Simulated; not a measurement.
Consider Li₅In₄.

Space group P-3m1; the calculation finds a residual pressure of about −3 GPa at this fixed cell. The cell comes from a database of computed structures, not from a measurement.

```xyz
9
Lattice="4.7463 0.0000 0.0000 -2.3731 4.1104 0.0000 0.0000 0.0000 8.8432" Properties=species:S:1:pos:R:3 pbc="T T T"
Li    2.3732    1.3701    3.3498
Li    0.0000    2.7403    5.4934
Li    0.0000    0.0000    4.4216
Li    2.3732    1.3701    0.4116
Li    0.0000    2.7403    8.4316
In    0.0000    0.0000    7.3605
In    0.0000    0.0000    1.4826
In    2.3732    1.3701    6.2441
In    0.0000    2.7403    2.5991
```

Method: DFT LDA, scalar-relativistic, plane waves, PAW.

What makes up the frontier states of this crystal?

Answer. The calculation finds no gap at the Fermi level.
The states at the Fermi level: In 5p (90 %) by Löwdin projection on a minimal orbital set; in space In about 90 % and Li about 10 %.

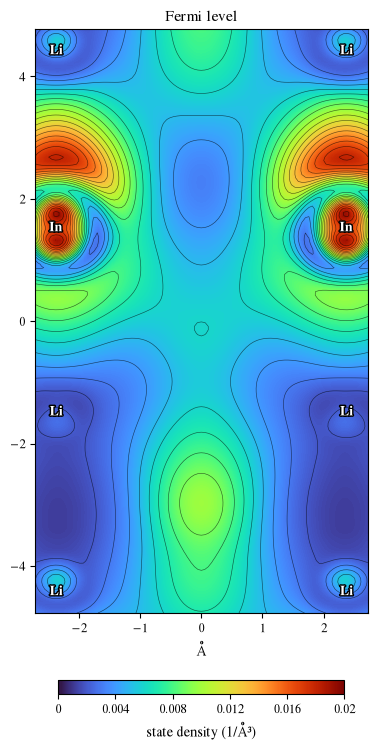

Computed densities of these states (window −0.25 to +0.25 eV about the Fermi level) on the (100) plane of the conventional cell.

The plotted fields are those of the smooth pseudo-waves, so they aren't physical inside the PAW spheres.

Of two timed runs behind this (inputs of 9 atoms), the shorter needed 18 s of wall time and the longer 72 s, on 2 threads of Arm Neoverse N1. Launch command: `dft run input.yaml --threads 2 --pin off --max-ram 4096MiB --backend cpu --events-out ev --progress --plain --runs-dir out`. The hosts were shared, and the program was a development build.
